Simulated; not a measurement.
## Electronic structure of LaMg2Ni in real space

Input

```
crystal:
  lattice:
    - [2.1133, -5.1515, 0.0]
    - [2.1133, 5.1515, 0.0]
    - [0.0, 0.0, 8.36]
  atoms:
    - { symbol: La, position: [0.55971, 0.44029, 0.75] }
    - { symbol: La, position: [0.44029, 0.55971, 0.25] }
    - { symbol: Ni, position: [0.27339, 0.72661, 0.75], spin: 2.0 }
    - { symbol: Ni, position: [0.72661, 0.27339, 0.25], spin: 2.0 }
    - { symbol: Mg, position: [0.8457, 0.1543, 0.5552] }
    - { symbol: Mg, position: [0.1543, 0.8457, 0.0552] }
    - { symbol: Mg, position: [0.1543, 0.8457, 0.4448] }
    - { symbol: Mg, position: [0.8457, 0.1543, 0.9448] }
magnetization:
  spin_polarized: true
hamiltonian:
  xc: pbe
  pseudopotentials: { kind: paw }
basis:
  ecutwfc: 420
kpoints:
  mp_grid: { grid: [6, 6, 3] }
scf:
  occupations: { method: gaussian, width: 0.1 }
  lower_state_search: "off"
output:
  forces: true
  stress: true
  write_density: true
  write_potential: true
  elf: true
  volumetric_format: npy
```

Launched as:

```sh
dft run input.yaml --threads 2 --pin off --max-ram 5120MiB --backend cpu --events-out ev --progress --plain --runs-dir out
```

Below, planes, directions and counts refer to the conventional cell (a = 4.23 Å, b = 10.30 Å, c = 8.36 Å, α = 90.00°, β = 90.00°, γ = 90.00°).

Space group Cmcm; the program warned that a starting moment wasn't kept; spin-polarised, but the moments vanished.

Level of theory: DFT, PBE, PAW, plane waves, scalar-relativistic.

The density is the valence pseudo-density of a PAW calculation; it isn't the true density close to the nuclei.

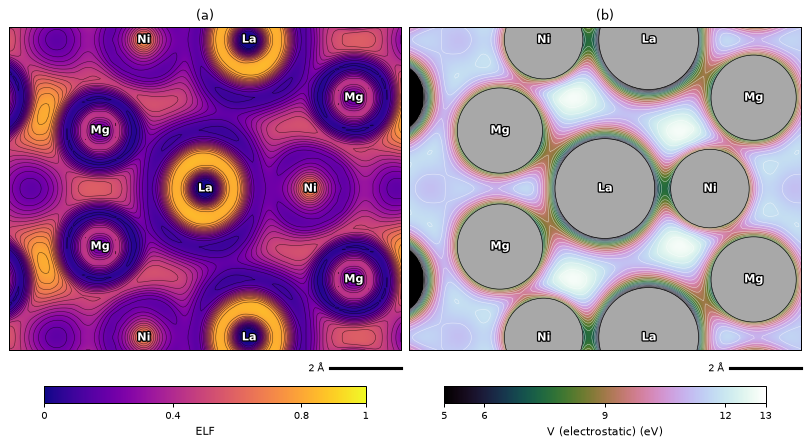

Figure 1. (a) ELF; (b) electrostatic potential (local pseudopotential plus Hartree) felt by an electron on the (100) plane of the conventional cell. Grey discs cover the atomic cores in the potential map.

Q: What does the map show?

A: The plane passes through La, Ni and Mg nuclei. La–Ni (2.95 Å): the ELF is about 0.15 at the midpoint: no shared electron pair shows on this line. La–Mg (3.37 Å): the ELF is about 0.15 at the midpoint: no shared electron pair shows on this line. Mg–Ni (2.83 Å): the ELF is about 0.45 at the midpoint. The features right at La and Ni lie inside the PAW spheres, where the map follows smoothed inner orbitals and isn't to be read closely. Outside the cores the potential energy rises away from the atoms and is highest about 1.8 Å from the nearest atoms; its zero is arbitrary.

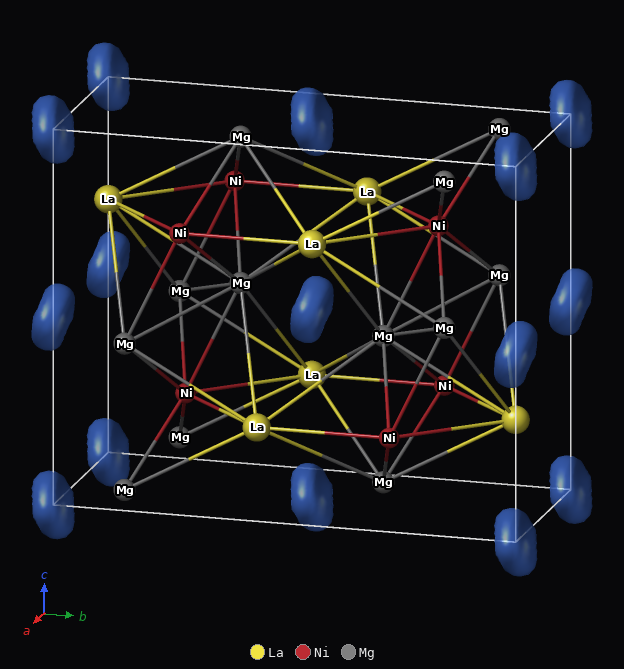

Figure 2. Isosurface of the electron localisation function at 0.7 (blue), seen at an oblique angle. Only the valence region is drawn (cores and ρ < 0.01 e/Å³ removed). Sticks mark near contacts.

Q: Identify the bonds, lone pairs and shells in this picture.

A: The surface consists of four pockets between the atoms, centred on no nucleus (multi-centre or interstitial), counted in one cell of 16 atoms. Regions shared between cells count once.


Mg–Ni (2.77 Å): the ELF is about 0.40 at the midpoint.

Q: Does the calculation make it a metal, or give it a gap?

A: It has no gap at the Fermi level at this level of theory.

Run time: the run behind this (8 atoms in its input) took 67 s of wall time on 2 threads of Arm Neoverse N1, with a peak memory of 0.78 GiB. The host was shared, so the time is rough. The program was a development build.
